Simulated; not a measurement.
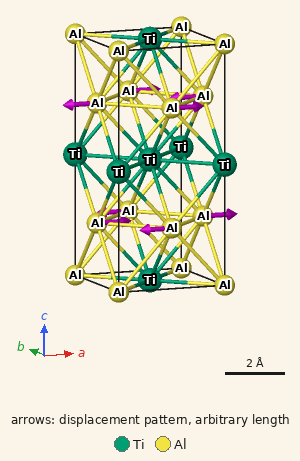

One vibrational mode of solid Ti3Al5 at the zone centre. The purple arrows give the relative displacements of the atoms. The picture is a ball-and-stick view of the cell of the calculation, seen slightly off an axis.

Level of theory: DFT r2SCAN, scalar-relativistic, plane waves, PAW. Set-up: plane-wave cutoff 500 eV; k-point mesh 10 × 10 × 6; occupations gaussian; smearing width 0.15 eV; no spin polarisation.

Q: What mode is this, and where does it lie in the spectrum?

A: This is the E_g mode (doubly degenerate; one member of the set is drawn) at 330 cm⁻¹, optical level 13 of 14, counted from below, Raman-active by symmetry. The Ti (1b) and Ti (1c) and Ti (1d) and Al (1a) atoms stay at rest; atoms of one kind move against one another, with no net shift of their sublattice.

Time and hardware: the r2SCAN phonon run behind this took 3.7 min on 2 threads of Intel Xeon 6975P-C (Granite Rapids), with a peak memory of 1.4 GiB. The host was shared, so the time is rough. The program was a development build.
